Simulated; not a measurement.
# CsCdF3: one candidate structure, part 2 of 3

Aim: relax CsCdF3 from this start, structure listed in a database for this formula (Pm-3m, No. 221), and see where it ends.

DFT PBE, scalar-relativistic, plane waves, PAW. The steps go on from the part before.

## (3) The relaxation

The input, input.yaml:

```yaml
crystal:
  lattice:
    - [4.48681068, 0.0, 0.0]
    - [0.0, 4.48681068, 0.0]
    - [0.0, 0.0, 4.48681068]
  atoms:
    - { symbol: Cs, position: [0.0, 0.0, 0.0] }
    - { symbol: Cd, position: [0.5, 0.5, 0.5] }
    - { symbol: F, position: [0.0, 0.5, 0.5] }
    - { symbol: F, position: [0.5, 0.0, 0.5] }
    - { symbol: F, position: [0.5, 0.5, 0.0] }
basis:
  ecutwfc: 420
kpoints:
  mp_grid: { grid: [6, 6, 6] }
hamiltonian:
  xc: pbe
scf:
  occupations: { method: gaussian, width: 0.02 }
output:
  forces: true
  stress: true
  eigenvalues: true
relax:
  adjacent_minimum: "off"
  f_tol: 0.01
  max_steps: 80
  cell: { stress_tol: 0.05 }
```

The run is started by

```sh
$ dft run input.yaml --threads 1 --pin off --max-ram 2560MiB --backend cpu --events-out ev --progress --plain --runs-dir out
```

Log:

```text
Warning: RAYON_NUM_THREADS=1 ignored (pool sized by the plan → 1); use --threads N
Engine: dft, x86_64-unknown-linux-gnu
Pseudopotentials: kind: paw
Pseudopotential: Cs, paw, valence charge 9, recommended cutoff 420 eV (normal), Cs.paw
Pseudopotential: Cd, paw, valence charge 20, recommended cutoff 420 eV (normal), Cd.paw
Pseudopotential: F, paw, valence charge 7, recommended cutoff 420 eV (normal), F.paw
Functional definition: PBE
  parameter kappa = 0.804
  parameter beta = 0.06672455060314922
  exchange = pbe_x(kappa = kappa, mu = beta*pi^2/3)
  correlation = pbe_c(beta = beta)
Crystal: 5 atoms, lattice volume = 90.326 Å³
Basis set: ecut = 420 eV, 1791 PW (Γ), exchange–correlation on 60×60×60 points (8 copies of the dense FFT grid, shifted against one another)
Bands: 30, of which v1, the nominal top of the filled ones, is band 25 counted from 1 (24 counted from 0)
Symmetry: 48 space group operations
Space group: Pm-3m (ITA 221), of the structure as read, at distance tolerance 4.5e-5 Å
k-points: 20 of 216
Non-local potential: Cs, projectors of the file, l = 0: 3, l = 1: 2, l = 2: 2, l = 3: 2
Non-local potential: Cd, projectors of the file, l = 0: 3, l = 1: 2, l = 2: 2, l = 3: 1
Non-local potential: F, projectors of the file, l = 0: 2, l = 1: 2, l = 2: 1
PAW form: soft (Blöchl's): semilocal exchange-correlation on the pseudo side does not see the compensation charge
PAW one-centre angular grid: Cs, 194 points (default); XC on 64 Gauss nodes
PAW one-centre angular grid: Cd, 590 points (default); XC on 64 Gauss nodes
PAW one-centre angular grid: F, 110 points (default); XC on 64 Gauss nodes
Initial density: superposition of atomic densities (neutral atoms: chi_scale 0, normalization atom), corrected by the library's trained network
Initial wavefunctions: pseudopotential atomic-orbital guess
Functional: x = pbe(κ = 0.804, μ = 0.2195149727645171), c = pbe(β = 0.06672455060314922)
SCF iter   1: F=—  HF=-16354.187592 eV  |F-HF|=—  |Δ(HF+E_count)|=         —  Δρ=6.80e-4  dr2=2.41e-4  ethr=1.77e-3  ⟨swp⟩=6.5  Hψ=2540  notcnv=0
preconditioner: auto → Resta (q_TF=auto, 2.472 Å⁻¹)  ε∞=3.9  [insulator: Δε(μ)=3.372 eV  Ē_g=14.893 eV  σ=0.020 eV  W_gap=1.00  n_scr=26 (ndim 8)  ℏωp=25.3 eV  f_vac=0.048  D(μ)=0.00/eV (n_scr^D=0)  ε∞_Penn≈3.9]
SCF iter   2: F=—  HF=-16354.189739 eV  |F-HF|=—  |Δ(HF+E_count)|=   2.15e-3  Δρ=4.55e-4  dr2=1.49e-4  ethr=4.81e-7  ⟨swp⟩=3.0  Hψ=1411  notcnv=0
SCF iter   3: F=—  HF=-16354.189790 eV  |F-HF|=—  |Δ(HF+E_count)|=   5.10e-5  Δρ=1.84e-4  dr2=2.91e-5  ethr=2.97e-7  ⟨swp⟩=2.0  Hψ=742  notcnv=0  defer=2
SCF iter   4: F=—  HF=-16354.189548 eV  |F-HF|=—  |Δ(HF+E_count)|=   2.43e-4  Δρ=1.03e-4  dr2=6.42e-6  ethr=5.83e-8  ⟨swp⟩=2.0  Hψ=1000  notcnv=0  defer=2
SCF iter   5: F=—  HF=-16354.189548 eV  |F-HF|=—  |Δ(HF+E_count)|=   2.98e-7  Δρ=1.68e-5  dr2=3.19e-7  ethr=1.28e-8  ⟨swp⟩=2.1  Hψ=872  notcnv=0  defer=2
SCF iter   6: F=-16354.189548 eV  HF=-16354.189548 eV  |F-HF|=2.33e-9  |Δ(HF+E_count)|=   9.32e-8  Δρ=4.28e-6  dr2=1.54e-8  ethr=2.00e-10  ⟨swp⟩=7.1  Hψ=2534  notcnv=0
SCF 1 converged in 6 iterations: F = -16354.189548 eV  dr2 = 1.54e-8
relax step   1: F+E_penalty+E_count = -16354.18954766 eV  Δ(F+E_penalty+E_count) = +0.000e0 eV  max|allowed force component| = 9.761e-29 eV/Å  Δτ_max = 0.0000 Å  P = +2.638 GPa  Ω = 90.326 Å³  (6 SCF iters, dr2 threshold 1.00e-7 eV, accepted)
Crystal: 5 atoms, lattice volume = 94.207 Å³
Basis set: ecut = 420 eV, 1839 PW (Γ), exchange–correlation on 60×60×60 points (8 copies of the dense FFT grid, shifted against one another)
Initial density: handed on by an earlier stage of this run
Initial wavefunctions: those handed on with the density
iter 1 solved again at ethr=4.68e-5 eV; its pass at ethr=3.10e-3 eV (dr2=2.34e-2 eV) is discarded
SCF iter   1: F=—  HF=-16354.216854 eV  |F-HF|=—  |Δ(HF+E_count)|=         —  Δρ=4.23e-3  dr2=2.28e-2  ethr=4.68e-5  ⟨swp⟩=1.9  Hψ=3129  notcnv=0
preconditioner: auto → Resta (q_TF=auto, 2.455 Å⁻¹)  ε∞=3.8  [insulator: Δε(μ)=3.336 eV  Ē_g=14.698 eV  σ=0.020 eV  W_gap=1.00  n_scr=26 (ndim 8)  ℏωp=24.8 eV  f_vac=0.062  D(μ)=0.00/eV (n_scr^D=0)  ε∞_Penn≈3.8]
SCF iter   2: F=—  HF=-16354.209831 eV  |F-HF|=—  |Δ(HF+E_count)|=   7.02e-3  Δρ=2.31e-3  dr2=2.81e-3  ethr=4.56e-5  ⟨swp⟩=2.1  Hψ=997  notcnv=0
SCF iter   3: F=—  HF=-16354.208942 eV  |F-HF|=—  |Δ(HF+E_count)|=   8.89e-4  Δρ=9.32e-4  dr2=8.24e-4  ethr=5.62e-6  ⟨swp⟩=2.9  Hψ=1133  notcnv=0
SCF iter   4: F=—  HF=-16354.208664 eV  |F-HF|=—  |Δ(HF+E_count)|=   2.78e-4  Δρ=2.47e-4  dr2=4.22e-5  ethr=1.65e-6  ⟨swp⟩=2.6  Hψ=973  notcnv=0  defer=2
SCF iter   5: F=—  HF=-16354.208924 eV  |F-HF|=—  |Δ(HF+E_count)|=   2.60e-4  Δρ=8.52e-5  dr2=3.93e-6  ethr=8.44e-8  ⟨swp⟩=2.0  Hψ=1035  notcnv=0  defer=2
SCF iter   6: F=-16354.208928 eV  HF=-16354.208928 eV  |F-HF|=2.80e-8  |Δ(HF+E_count)|=   3.82e-6  Δρ=1.72e-5  dr2=1.30e-7  ethr=1.00e-9  ⟨swp⟩=6.5  Hψ=2622  notcnv=0
SCF 2 converged in 6 iterations: F = -16354.208928 eV  dr2 = 1.30e-7
relax step   2: F+E_penalty+E_count = -16354.20892783 eV  Δ(F+E_penalty+E_count) = -1.938e-2 eV  max|allowed force component| = 1.039e-29 eV/Å  Δτ_max = 0.0000 Å  P = -0.128 GPa  Ω = 94.207 Å³  energy of the carried Pulay correction = -9.948e-3 eV  (6 SCF iters, dr2 threshold 5.00e-7 eV, accepted)
Crystal: 5 atoms, lattice volume = 94.020 Å³
iter 1 solved again at ethr=1.16e-7 eV; its pass at ethr=3.10e-3 eV (dr2=5.82e-5 eV) is discarded
SCF iter   1: F=—  HF=-16354.209259 eV  |F-HF|=—  |Δ(HF+E_count)|=         —  Δρ=1.81e-4  dr2=4.21e-5  ethr=1.16e-7  ⟨swp⟩=2.0  Hψ=2870  notcnv=0
preconditioner: auto → Resta (q_TF=auto, 2.456 Å⁻¹)  ε∞=3.8  [insulator: Δε(μ)=3.286 eV  Ē_g=14.707 eV  σ=0.020 eV  W_gap=1.00  n_scr=26 (ndim 8)  ℏωp=24.8 eV  f_vac=0.055  D(μ)=0.00/eV (n_scr^D=0)  ε∞_Penn≈3.8]
SCF iter   2: F=—  HF=-16354.209464 eV  |F-HF|=—  |Δ(HF+E_count)|=   2.05e-4  Δρ=9.74e-5  dr2=5.91e-6  ethr=8.41e-8  ⟨swp⟩=2.0  Hψ=1017  notcnv=0
SCF iter   3: F=—  HF=-16354.209475 eV  |F-HF|=—  |Δ(HF+E_count)|=   1.16e-5  Δρ=3.74e-5  dr2=1.36e-6  ethr=1.18e-8  ⟨swp⟩=2.7  Hψ=1041  notcnv=0
SCF iter   4: F=—  HF=-16354.209475 eV  |F-HF|=—  |Δ(HF+E_count)|=   4.89e-7  Δρ=1.07e-5  dr2=7.27e-8  ethr=2.72e-9  ⟨swp⟩=2.4  Hψ=908  notcnv=0
SCF iter   5: F=-16354.209475 eV  HF=-16354.209475 eV  |F-HF|=5.85e-9  |Δ(HF+E_count)|=   5.25e-9  Δρ=3.37e-6  dr2=5.54e-9  ethr=8.18e-11  ⟨swp⟩=4.0  Hψ=1847  notcnv=0
SCF 3 converged in 5 iterations: F = -16354.209475 eV  dr2 = 5.54e-9
relax step   3: F+E_penalty+E_count = -16354.20947465 eV  Δ(F+E_penalty+E_count) = -5.468e-4 eV  max|allowed force component| = 2.230e-29 eV/Å  Δτ_max = 0.0000 Å  P = -0.006 GPa  Ω = 94.020 Å³  energy of the carried Pulay correction = -9.479e-3 eV  (5 SCF iters, dr2 threshold 4.09e-8 eV, accepted)
Basis set: ecut = 420 eV, 1839 PW (Γ), exchange–correlation on 64×64×64 points (8 copies of the dense FFT grid, shifted against one another)
Initial wavefunctions: pseudopotential atomic-orbital guess (no wavefunctions were taken with the density)
iter 1 solved again at ethr=4.58e-7 eV; its pass at ethr=3.10e-3 eV (dr2=2.29e-4 eV) is discarded
SCF iter   1: F=—  HF=-16354.221177 eV  |F-HF|=—  |Δ(HF+E_count)|=         —  Δρ=4.27e-4  dr2=2.46e-5  ethr=4.58e-7  ⟨swp⟩=3.0  Hψ=3936  notcnv=0
preconditioner: auto → Resta (q_TF=auto, 2.456 Å⁻¹)  ε∞=3.8  [insulator: Δε(μ)=3.290 eV  Ē_g=14.707 eV  σ=0.020 eV  W_gap=1.00  n_scr=26 (ndim 8)  ℏωp=24.8 eV  f_vac=0.061  D(μ)=0.00/eV (n_scr^D=0)  ε∞_Penn≈3.8]
SCF iter   2: F=—  HF=-16354.221952 eV  |F-HF|=—  |Δ(HF+E_count)|=   7.75e-4  Δρ=1.83e-4  dr2=6.42e-6  ethr=4.91e-8  ⟨swp⟩=2.0  Hψ=1020  notcnv=0
SCF iter   3: F=—  HF=-16354.221982 eV  |F-HF|=—  |Δ(HF+E_count)|=   3.07e-5  Δρ=8.19e-5  dr2=7.86e-7  ethr=1.28e-8  ⟨swp⟩=2.2  Hψ=700  notcnv=0
SCF iter   4: F=—  HF=-16354.222019 eV  |F-HF|=—  |Δ(HF+E_count)|=   3.62e-5  Δρ=2.36e-6  dr2=2.14e-9  ethr=1.57e-9  ⟨swp⟩=2.0  Hψ=1020  notcnv=0
SCF iter   5: F=—  HF=-16354.222019 eV  |F-HF|=—  |Δ(HF+E_count)|=   2.96e-9  Δρ=7.80e-7  dr2=3.37e-10  ethr=4.28e-12  ⟨swp⟩=2.0  Hψ=1083  notcnv=0
SCF iter   6: F=—  HF=-16354.222019 eV  |F-HF|=—  |Δ(HF+E_count)|=  4.53e-10  Δρ=3.46e-7  dr2=7.04e-11  ethr=1.00e-12  ⟨swp⟩=2.1  Hψ=937  notcnv=0
SCF iter   7: F=-16354.222019 eV  HF=-16354.222019 eV  |F-HF|=3.64e-12  |Δ(HF+E_count)|=  1.09e-10  Δρ=9.26e-8  dr2=6.01e-12  ethr=1.00e-12  ⟨swp⟩=4.0  Hψ=1793  notcnv=0
SCF 4 converged in 7 iterations: F = -16354.222019 eV  dr2 = 6.01e-12
relax step   4: F+E_penalty+E_count = -16354.22201870 eV  Δ(F+E_penalty+E_count) = -1.254e-2 eV  max|allowed force component| = 3.624e-29 eV/Å  Δτ_max = 0.0000 Å  P = +0.244 GPa  Ω = 94.020 Å³  stress off target by 2.44e-1 GPa  SCF on the basis re-selected at this cell (its energy is not comparable with the rows above)  (7 SCF iters)
basis re-selected at this cell: Δ(F+E_penalty+E_count) = -1.254e-2 eV, ΔP = +0.250 GPa vs the last step (what re-selecting the basis moved, of the pressure what is left beyond the Pulay correction that the steps carried, after the strain that the cell walked since its last selection, with what the two solves' SCF thresholds leave and, on support functions, any second-order correction that the steps lacked; it is no measure of the basis error at this ecutwfc). The dense FFT grid was sized anew with the basis: this SCF ran on 32×32×32 points, the steps before it on 30×30×30, so part of this shift can come from that change (see relax.cell in the input reference). This SCF's stress stands 2.44e-1 GPa from its target on what of the cell is left free (relax.cell.stress_tol is 5.00e-2 GPa) and its largest allowed force component is 3.62e-29 eV/Å (relax.f_tol is 1.00e-2 eV/Å): not within both, so this SCF does not close the relaxation
Crystal: 5 atoms, lattice volume = 94.393 Å³
iter 1 solved again at ethr=5.10e-7 eV; its pass at ethr=3.10e-3 eV (dr2=2.55e-4 eV) is discarded
SCF iter   1: F=—  HF=-16354.220850 eV  |F-HF|=—  |Δ(HF+E_count)|=         —  Δρ=3.92e-4  dr2=1.95e-4  ethr=5.10e-7  ⟨swp⟩=2.0  Hψ=2882  notcnv=0
preconditioner: auto → Resta (q_TF=auto, 2.454 Å⁻¹)  ε∞=3.8  [insulator: Δε(μ)=3.286 eV  Ē_g=14.688 eV  σ=0.020 eV  W_gap=1.00  n_scr=26 (ndim 8)  ℏωp=24.8 eV  f_vac=0.063  D(μ)=0.00/eV (n_scr^D=0)  ε∞_Penn≈3.8]
SCF iter   2: F=—  HF=-16354.220800 eV  |F-HF|=—  |Δ(HF+E_count)|=   5.06e-5  Δρ=2.17e-4  dr2=2.42e-5  ethr=3.90e-7  ⟨swp⟩=2.0  Hψ=901  notcnv=0
SCF iter   3: F=—  HF=-16354.221395 eV  |F-HF|=—  |Δ(HF+E_count)|=   5.96e-4  Δρ=8.53e-5  dr2=7.84e-6  ethr=4.84e-8  ⟨swp⟩=2.0  Hψ=1020  notcnv=0
SCF iter   4: F=—  HF=-16354.221393 eV  |F-HF|=—  |Δ(HF+E_count)|=   2.68e-6  Δρ=2.66e-5  dr2=4.40e-7  ethr=1.57e-8  ⟨swp⟩=2.4  Hψ=915  notcnv=0
SCF iter   5: F=-16354.221393 eV  HF=-16354.221393 eV  |F-HF|=2.37e-8  |Δ(HF+E_count)|=   1.44e-8  Δρ=7.34e-6  dr2=3.07e-8  ethr=2.97e-10  ⟨swp⟩=5.0  Hψ=2328  notcnv=0
SCF 5 converged in 5 iterations: F = -16354.221393 eV  dr2 = 3.07e-8
relax step   5: F+E_penalty+E_count = -16354.22139264 eV  Δ(F+E_penalty+E_count) = +6.261e-4 eV  max|allowed force component| = 4.299e-30 eV/Å  Δτ_max = 0.0000 Å  P = +0.023 GPa  Ω = 94.393 Å³  energy of the carried Pulay correction = -9.355e-4 eV  (5 SCF iters, dr2 threshold 1.49e-7 eV, accepted)
iter 1 solved again at ethr=2.90e-7 eV; its pass at ethr=3.10e-3 eV (dr2=1.45e-4 eV) is discarded
SCF iter   1: F=—  HF=-16354.221492 eV  |F-HF|=—  |Δ(HF+E_count)|=         —  Δρ=3.20e-5  dr2=2.08e-7  ethr=2.90e-7  ⟨swp⟩=3.0  Hψ=4015  notcnv=0
preconditioner: auto → Resta (q_TF=auto, 2.454 Å⁻¹)  ε∞=3.8  [insulator: Δε(μ)=3.280 eV  Ē_g=14.688 eV  σ=0.020 eV  W_gap=1.00  n_scr=26 (ndim 8)  ℏωp=24.8 eV  f_vac=0.063  D(μ)=0.00/eV (n_scr^D=0)  ε∞_Penn≈3.8]
SCF iter   2: F=—  HF=-16354.222128 eV  |F-HF|=—  |Δ(HF+E_count)|=   6.36e-4  Δρ=1.93e-5  dr2=7.80e-8  ethr=4.17e-10  ⟨swp⟩=3.0  Hψ=1378  notcnv=0
SCF iter   3: F=—  HF=-16354.222128 eV  |F-HF|=—  |Δ(HF+E_count)|=   2.93e-8  Δρ=7.55e-6  dr2=2.47e-8  ethr=1.56e-10  ⟨swp⟩=2.0  Hψ=1020  notcnv=0
SCF iter   4: F=—  HF=-16354.222128 eV  |F-HF|=—  |Δ(HF+E_count)|=   1.17e-8  Δρ=2.34e-6  dr2=2.74e-9  ethr=4.93e-11  ⟨swp⟩=2.5  Hψ=893  notcnv=0
SCF iter   5: F=—  HF=-16354.222128 eV  |F-HF|=—  |Δ(HF+E_count)|=   1.87e-9  Δρ=4.14e-7  dr2=1.85e-10  ethr=5.48e-12  ⟨swp⟩=2.1  Hψ=976  notcnv=0
SCF iter   6: F=-16354.222128 eV  HF=-16354.222128 eV  |F-HF|=1.64e-11  |Δ(HF+E_count)|=  9.82e-11  Δρ=2.00e-7  dr2=4.32e-11  ethr=1.00e-12  ⟨swp⟩=4.0  Hψ=1973  notcnv=0
SCF 6 converged in 6 iterations: F = -16354.222128 eV  dr2 = 4.32e-11
relax step   6: F+E_penalty+E_count = -16354.22212830 eV  Δ(F+E_penalty+E_count) = -7.357e-4 eV  max|allowed force component| = 1.306e-29 eV/Å  Δτ_max = 0.0000 Å  P = +0.031 GPa  Ω = 94.393 Å³  stress off target by 3.11e-2 GPa  SCF on the basis re-selected at this cell (its energy is not comparable with the rows above)  (6 SCF iters)
basis re-selected at this cell: Δ(F+E_penalty+E_count) = -7.357e-4 eV, ΔP = +0.008 GPa vs the last step (what re-selecting the basis moved, of the pressure what is left beyond the Pulay correction that the steps carried, after the strain that the cell walked since its last selection, with what the two solves' SCF thresholds leave and, on support functions, any second-order correction that the steps lacked; it is no measure of the basis error at this ecutwfc). This SCF's stress stands 3.11e-2 GPa from its target on what of the cell is left free (relax.cell.stress_tol is 5.00e-2 GPa) and its largest allowed force component is 1.31e-29 eV/Å (relax.f_tol is 1.00e-2 eV/Å): within both
SCF converged after 6 iterations
Free energy (F): -16354.222128 eV
Harris-Foulkes:  -16354.222128 eV  (|F-HF|=1.64e-11)
Internal energy: -16354.222128 eV  (E = F + TS)
E sigma→0 (E₀):  -16354.222128 eV
Fermi energy:    5.832399 eV
--- Per-component energies (eV) ---
  E_band       = -612.007676
  E_kinetic    = 1266.407019
  E_local      = -6337.935173  (includes V_loc(G=0)·N_el)
  E_nonlocal   = 287.164363
  E_hartree    = 2795.333361
  E_xc         = -590.442760
  E_vxc        = -654.744236  (∫ρ·V_xc dr)
  E_paw        = -9754.258504  (= ΣΔE_a)
  E_vpaw       = -763.572761  (= ΣTr[D̂ρ^β])
  E_aug_tail   = 0.006197  (compensation charges beyond the density's cutoff)
  E_ewald      = -4020.496631
  E_smearing   = -0.000000  (= −TS)
  E_closure    = -0.000000  (closes the sum)
  Σ components = -16354.222128   (vs F -16354.222128, Δ=0.00e0)
--- Forces (eV/Å), atoms counted from 1 ---
  atom   1  Cs    -0.00000000     0.00000000     0.00000000
  atom   2  Cd     0.00000000    -0.00000000    -0.00000000
  atom   3  F      0.00000000     0.00000000     0.00000000
  atom   4  F      0.00000000     0.00000000     0.00000000
  atom   5  F     -0.00000000    -0.00000000     0.00000000
  max |Σ_I F_I| component: 1.78e-29 eV/Å
--- Stress (GPa, compression-positive) ---
        0.031071       0.000000       0.000000
        0.000000       0.031071       0.000000
        0.000000       0.000000       0.031071
  P = ⅓ Tr σ = 0.0311 GPa (0.311 kbar)
--- Band table (eV; the first three rows and the last of 20) ---
  k-point 0: bands = ["-94.7834", "-55.8886", "-55.8886", "-55.8886", "-16.0557", "-15.7617", "-15.7617", "-13.7454", "-0.7922", "-0.7922", "-0.7922", "-0.7831", "-0.7831", "-0.7831", "-0.4677", "-0.4677", "1.7591", "1.7591", "1.7591", "2.9883", "2.9883", "2.9883", "3.2680", "3.2680", "3.2680", "7.4727", "11.8953", "11.8953", "13.9023", "14.5291"]
  k-point 1: bands = ["-94.7834", "-55.8886", "-55.8886", "-55.8886", "-16.0291", "-15.7666", "-15.7612", "-13.7542", "-0.9446", "-0.9446", "-0.9225", "-0.7915", "-0.6778", "-0.6069", "-0.6069", "-0.4675", "1.7407", "1.7407", "2.0373", "2.9547", "2.9901", "2.9901", "3.1057", "3.2474", "3.2474", "7.9306", "12.0728", "12.1818", "13.8852", "14.3213"]
  k-point 2: bands = ["-94.7834", "-55.8887", "-55.8886", "-55.8886", "-15.9665", "-15.7856", "-15.7602", "-13.7718", "-1.3837", "-1.0555", "-1.0555", "-0.7903", "-0.7564", "-0.4670", "-0.4397", "-0.4397", "1.6866", "1.6866", "2.4309", "2.8255", "2.8894", "2.9802", "2.9802", "3.2301", "3.2301", "8.9968", "12.1982", "12.4582", "14.0396", "14.0396"]
  k-point 19: bands = ["-94.7834", "-55.8887", "-55.8887", "-55.8887", "-15.7796", "-15.7796", "-15.7796", "-13.7647", "-1.7547", "-1.7547", "-1.5728", "-1.5728", "-1.5728", "-0.4668", "-0.4668", "-0.4668", "-0.0418", "3.2871", "3.2871", "3.2871", "3.3482", "3.3482", "3.3482", "4.1920", "4.1920", "11.4817", "11.4817", "11.4817", "12.2745", "16.2820"]
--- Relaxed structure (4 steps of the walk, 4 accepted, 2 SCFs on fresh bases) ---
  F+E_penalty+E_count = -16354.22212830 eV   max|allowed force component| = 1.306e-29 eV/Å   (the final SCF, on the basis selected at the relaxed cell)
  cell:  # Å, volume = 94.3927 Å³
    - [4.553159487083639, -5.7777898331617076e-34, -7.703719777548943e-34]
    - [-5.7777898331617076e-34, 4.553159487083639, 0.0]
    - [-7.703719777548943e-34, 0.0, 4.553159487083639]
  atoms:
    - { symbol: Cs, position: [-5.608768990147597e-34, 2.0031317821964714e-34, -9.729497227813644e-35] }
    - { symbol: Cd, position: [0.5, 0.5, 0.5] }
    - { symbol: F, position: [3.548404871320016e-34, 0.5, 0.5] }
    - { symbol: F, position: [0.5, 1.4308084158536111e-34, 0.5] }
    - { symbol: F, position: [0.5, 0.5, -9.72949722781332e-35] }
```

Run time: 13 s. Hardware: 1 thread of Oxide Virtual Turin-like (Zen 5), shared host; peak memory 0.44 GiB.

Relaxation path:

```csv
step,energy from step 1 (eV/cell),largest force component (eV/Å),pressure (GPa),volume (Å³)
1,0.0000,0.0000,2.64,90.33
2,-0.0194,0.0000,-0.13,94.21
3,-0.0199,0.0000,-0.01,94.02
4,-0.0325,0.0000,0.24,94.02
5,-0.0318,0.0000,0.02,94.39
6,-0.0326,0.0000,0.03,94.39
```

Step 1 is the start. Steps 4, 6 each repeat the geometry before them on a plane-wave basis chosen anew, so the energy can jump there without any move.

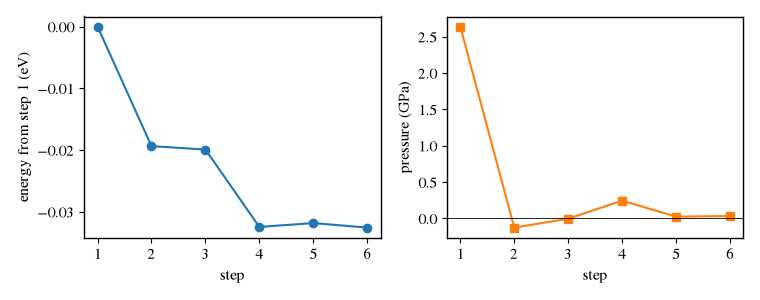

Energy and pressure along the relaxation.

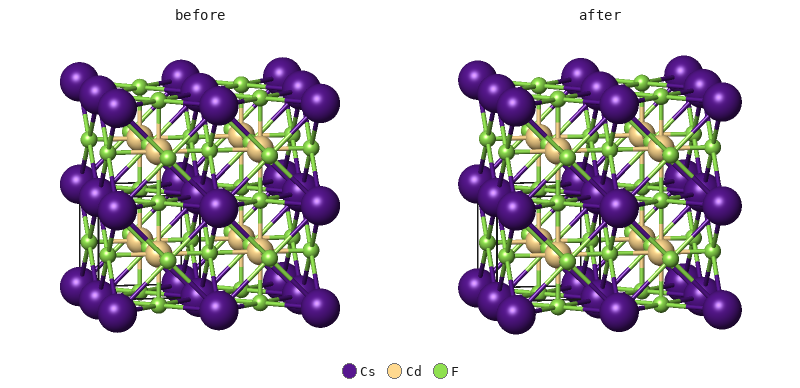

Before and after, at one scale. The change is too small to see at this scale.

|  | before | after | change |
| --- | --- | --- | --- |
| a (Å) | 4.487 | 4.553 | +1.5 % |
| b (Å) | 4.487 | 4.553 | +1.5 % |
| c (Å) | 4.487 | 4.553 | +1.5 % |
| volume (Å³/atom) | 18.07 | 18.88 | +4.5 % |
| shortest distance (Å) | 2.243 | 2.277 | +1.5 % |
| space group (0.01 Å) | Pm-3m | Pm-3m | same |

The run keeps the 48 symmetry operations of the start, so it could not have lowered the symmetry.

(Continued in part 3 of 3.)
